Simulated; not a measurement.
The coordinates of a crystal:

```cif
data_structure
_symmetry_space_group_name_H-M 'P 1'
_symmetry_Int_Tables_number 1
_cell_length_a 4.1222
_cell_length_b 4.1222
_cell_length_c 4.1222
_cell_angle_alpha 90.000
_cell_angle_beta 90.000
_cell_angle_gamma 90.000
_cell_volume 70.04
loop_
_atom_site_label
_atom_site_type_symbol
_atom_site_fract_x
_atom_site_fract_y
_atom_site_fract_z
_atom_site_occupancy
Y1 Y 0.00000 0.00000 0.00000 1
Pt1 Pt 0.00000 0.50000 0.50000 1
Pt2 Pt 0.50000 0.00000 0.50000 1
Pt3 Pt 0.50000 0.50000 0.00000 1
```

**Describe what this structure looks like.**

Its composition is YPt3. The symmetry is that of Pm-3m (No. 221), on a primitive cubic lattice. The arrangement is known as Cu₃Au (L1₂) type. One cell contains 1 Y, 3 Pt, 4 atoms in all. Y is coordinated by twelve Pt in a cuboctahedral arrangement at 2.91 Å. Each Pt has eight Pt and four Y in a cuboctahedral arrangement (2.91 Å to Pt, 2.91 Å to Y). The bonds build a three-dimensional framework.

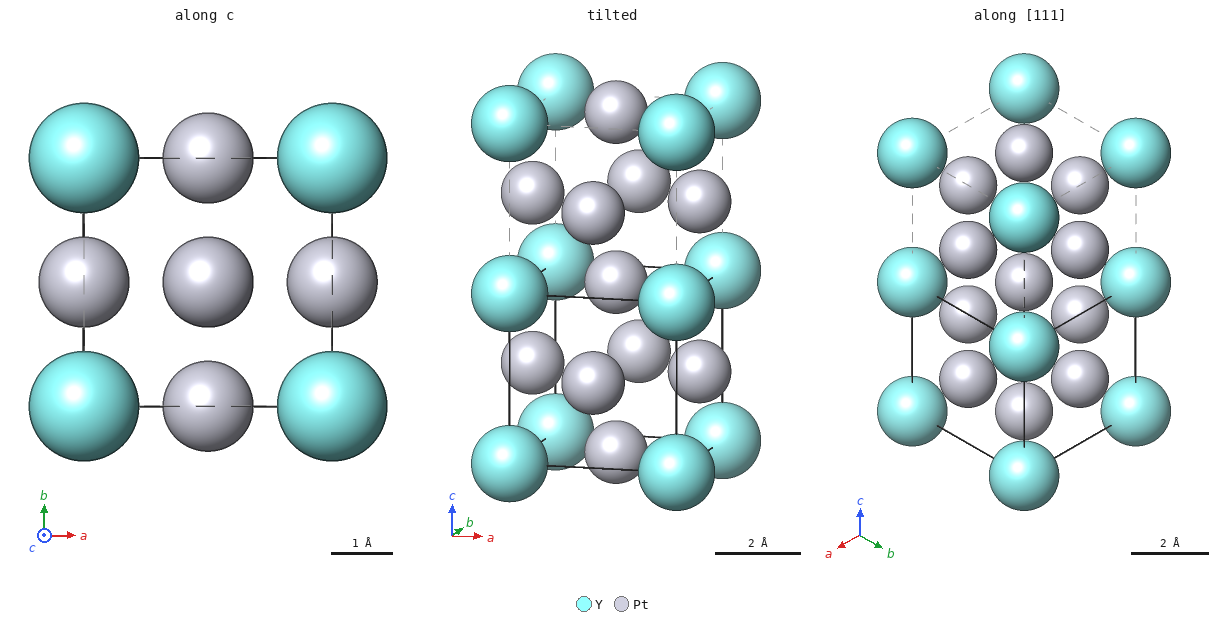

View along the c axis, slightly off an axis and along [111], drawn as a spheres-only model. One conventional unit cell is drawn solid; the view covers 1×1×2 cells.

It goes back to a structure based on an entry of the Crystallography Open Database. Earlier steps of the study may have refined or changed the cell and positions. A calculation with the program used it as input.

Timing: the PBE single point behind this (8 atoms in its input) took 12 s on 2 threads of Arm Neoverse V1, with a peak memory of 0.66 GiB. The command was `dft run input.yaml --threads 2 --pin off --max-ram 5120MiB --backend cpu --events-out ev --progress --plain --runs-dir out`. The host was shared with other jobs. The program was a development build.
